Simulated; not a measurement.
## Electronic structure of CaS in real space

The calculation's input:

```
crystal:
  lattice:
    - [0.0, 2.771925, 2.70085]
    - [2.771925, 0.0, 2.70085]
    - [2.771925, 2.771925, 0.0]
  atoms:
    - { symbol: Ca, position: [0.0, 0.0, 0.0] }
    - { symbol: S, position: [0.5, 0.5, 0.5] }
basis:
  ecutwfc: 420
kpoints:
  mp_grid: { grid: [8, 8, 8] }
hamiltonian:
  xc: pbesol
scf:
  occupations: { method: gaussian, width: 0.05 }
output:
  forces: true
  stress: true
  eigenvalues: true
  write_density: true
  write_potential: true
  elf: true
  volumetric_format: npy
```

Command:

```sh
dft run input.yaml --threads 1 --pin off --max-ram 1228MiB --backend cpu --events-out ev --progress --plain --runs-dir out
```

Below, planes, directions and counts refer to the conventional cell (a = 3.92 Å, b = 3.92 Å, c = 5.40 Å, α = 90.00°, β = 90.00°, γ = 90.00°).

Space group I4/mmm; changed on purpose from its base cell (strain -0.025 along x and y, -0.050 along z, atoms carried along); computed pressure about 5 GPa in this cell.

All numbers below come from an electronic-structure code, DFT PBEsol, scalar-relativistic, plane waves, PAW.

The density is the valence pseudo-density of a PAW calculation; it isn't the true density close to the nuclei.

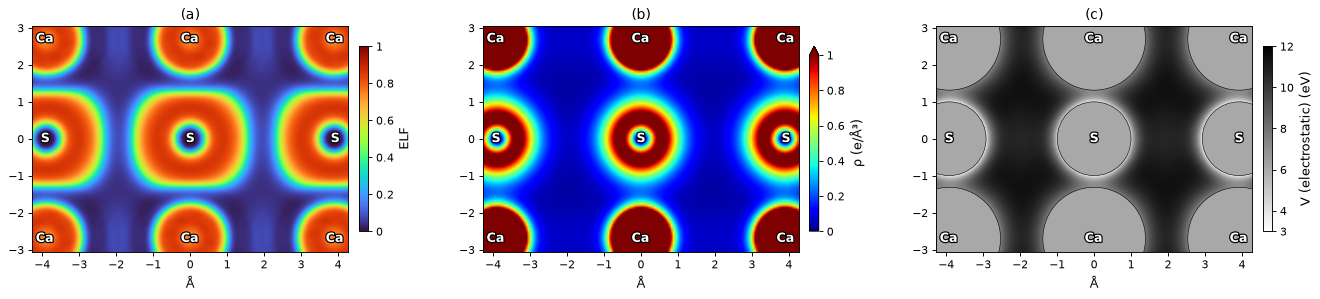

Figure 1. (a) ELF; (b) valence charge density (pseudo); (c) electrostatic potential (local pseudopotential plus Hartree) felt by an electron on the (100) plane of the conventional cell. Grey discs cover the atomic cores in the potential map.

Question: Read the bonding off the picture.

Answer: Atoms in the plane: Ca and S. Ca–S (2.70 Å): ρ is about 0.25 e/Å³ halfway; the ELF peaks at about 0.85 in the valence shell of S, 0.8 Å from its nucleus, and is about 0.30 at the midpoint; a largely ionic contact. Between the atoms the lowest density in this plane is 0.03 e/Å³. The features right at Ca lie inside the PAW spheres, where the map follows smoothed inner orbitals and isn't to be read closely. Outside the cores the potential energy rises away from the atoms and is highest about 2.4 Å from the nearest atoms; its zero is arbitrary.

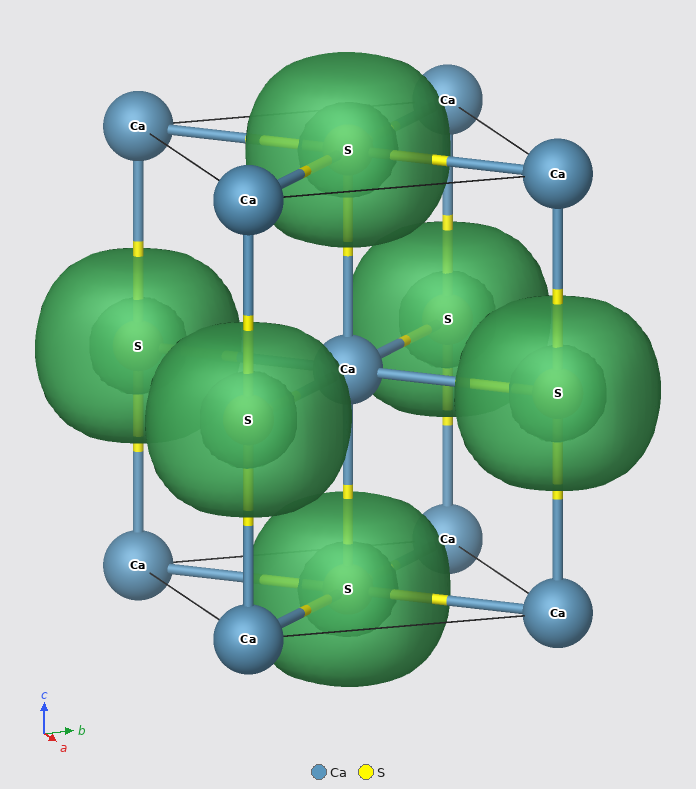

Figure 2. Isosurface of the electron localisation function at 0.75 (green), seen slightly off an axis. Only the valence region is drawn (cores and ρ < 0.01 e/Å³ removed). Sticks mark near contacts.

Question: What do the ELF domains correspond to?

Answer: The surface consists of two regions wrapped around S (the valence shell of each), counted in one cell of 4 atoms. Any copies at cell faces, edges or corners count once. Profiles from the grid: Ca–S (2.77 Å): the ELF peaks at about 0.85 in the valence shell of S, 0.9 Å from its nucleus, and is about 0.30 at the midpoint: a largely ionic contact.

Question: Does the calculation give a band gap?

Answer: It is gapped, with a Kohn–Sham gap of 1.9 eV on the k-point mesh, an upper bound to the gap of this method.

The PBEsol single point behind this (2 atoms in its input) took 4 s of wall time on one thread of Arm Neoverse N1, with a peak memory of 0.32 GiB. The host was shared, so the time is rough. The program was a development build.
